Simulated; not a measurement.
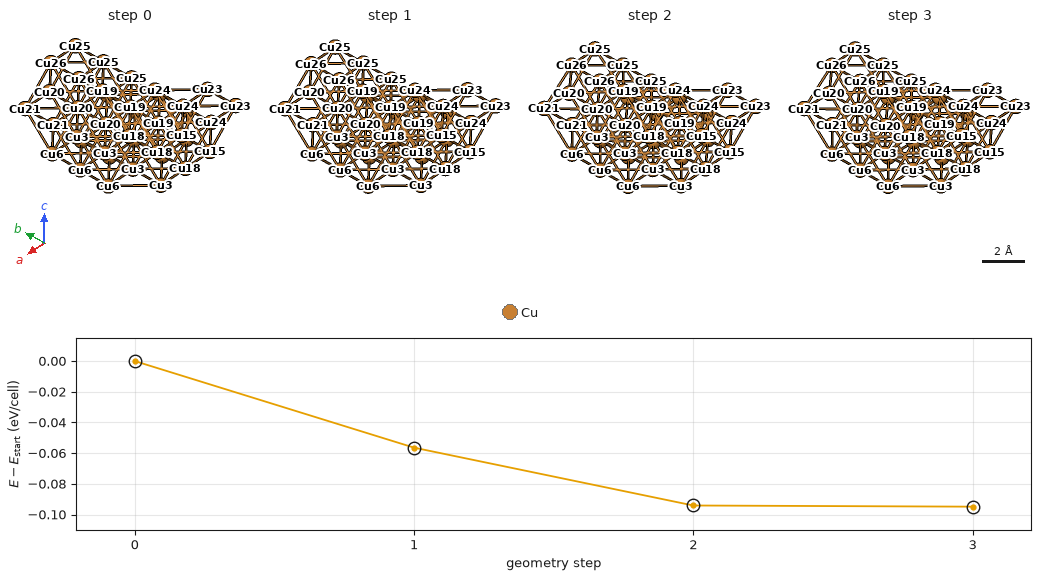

Frames of a constrained relaxation of a slab of composition Cu (cut from the Fm-3m phase), marked on the history of the run. A ball-and-stick model of the atoms within 5.8 Å of the atom that moves most (axes of the 1 × 3 repeat of the cell, outlined in the plane, without the vacuum (origin shifted)), seen from a free direction.

Case: stripe over 2 of 6 cells, two steps. 12 atoms are held fixed.

All numbers below come from DFT PBEsol, scalar-relativistic, plane waves, PAW.

Input
```yaml
crystal:
  lattice:
    - [15.1181073815, 0.0, 0.0]
    - [-1.2598422818, 2.1821108416, 0.0]
    - [0.0, 0.0, 20.2292553248]
  atoms:
    - { symbol: Cu, position: [0.0, 0.0, 0.0741500355] }
    - { symbol: Cu, position: [0.0555555556, 0.6666666667, 0.1758499645] }
    - { symbol: Cu, position: [0.1111111111, 0.3333333333, 0.2775498936] }
    - { symbol: Cu, position: [0.1666666667, 0.0, 0.0741500355] }
    - { symbol: Cu, position: [0.2222222222, 0.6666666667, 0.1758499645] }
    - { symbol: Cu, position: [0.2777777778, 0.3333333333, 0.2775498936] }
    - { symbol: Cu, position: [0.3333333333, 0.0, 0.0741500355] }
    - { symbol: Cu, position: [0.3888888889, 0.6666666667, 0.1758499645] }
    - { symbol: Cu, position: [0.4444444444, 0.3333333333, 0.2775498936] }
    - { symbol: Cu, position: [0.5, 0.0, 0.0741500355] }
    - { symbol: Cu, position: [0.5555555556, 0.6666666667, 0.1758499645] }
    - { symbol: Cu, position: [0.6111111111, 0.3333333333, 0.2775498936] }
    - { symbol: Cu, position: [0.6666666667, 0.0, 0.0741500355] }
    - { symbol: Cu, position: [0.7222222222, 0.6666666667, 0.1758499645] }
    - { symbol: Cu, position: [0.7777777778, 0.3333333333, 0.2775498936] }
    - { symbol: Cu, position: [0.8333333333, 1.0, 0.0741500355] }
    - { symbol: Cu, position: [0.8888888889, 0.6666666667, 0.1758499645] }
    - { symbol: Cu, position: [0.9444444444, 0.3333333333, 0.2775498936] }
    - { symbol: Cu, position: [0.0, 1.0, 0.3792498226] }
    - { symbol: Cu, position: [0.1666666667, 1.0, 0.3792498226] }
    - { symbol: Cu, position: [0.3333333333, 1.0, 0.3792498226] }
    - { symbol: Cu, position: [0.5, 1.0, 0.3792498226] }
    - { symbol: Cu, position: [0.6666666667, 1.0, 0.3792498226] }
    - { symbol: Cu, position: [0.8333333333, 1.0, 0.3792498226] }
    - { symbol: Cu, position: [0.0555555556, 0.6666666667, 0.4809497517] }
    - { symbol: Cu, position: [0.2222222222, 0.6666666667, 0.4809497517] }
basis:
  ecutwfc: 420
kpoints:
  mp_grid: { grid: [3, 18, 1] }
hamiltonian:
  xc: pbesol
scf:
  occupations: { method: gaussian, width: 0.1 }
output:
  forces: true
  eigenvalues: true
  populations: true
relax:
  adjacent_minimum: "off"
  f_tol: 0.02
  max_steps: 45
  constraints: [{ sites: [0, 1, 3, 4, 6, 7, 9, 10, 12, 13, 15, 16] }]
efield:
  axis: 3
  dipole_correction: true
  ramp_width: 0.04
```

Launched with:
```bash
dft run input.yaml --threads 4 --pin off --max-ram 11264MiB --backend cpu --events-out ev --progress --plain --runs-dir out
```

Describe the path.

Answer. The energy falls by 94.9 meV per cell of the calculation in 3 geometry steps. The largest force component left free by the constraints goes from 0.46 to 0.0062 eV/Å. The largest moves, 0.17 Å, are those of Cu25 and Cu26. Cu25 goes along the normal (−c). The lattice vectors keep their values. Some distances before and after: Cu19–Cu25 2.520 → 2.443 Å, Cu19–Cu20 2.520 → 2.591 Å, Cu20–Cu25 2.520 → 2.452 Å, Cu25–Cu26 2.520 → 2.456 Å. From step 0 to 1: Cu atoms move most (0.07 Å), energy −56.4 meV per cell of the calculation. From step 1 to 2: Cu25 moves most (0.10 Å), energy −37.7 meV per cell of the calculation. From step 2 to 3: energy −0.8 meV per cell of the calculation.

A run of the PBEsol relaxation behind this (26 atoms in its input) took 9.2 min (wall time) on 4 threads of Intel Xeon Platinum 8488C (Sapphire Rapids), with a peak memory of 5.7 GiB. The host was shared with other jobs. The program was a development build.
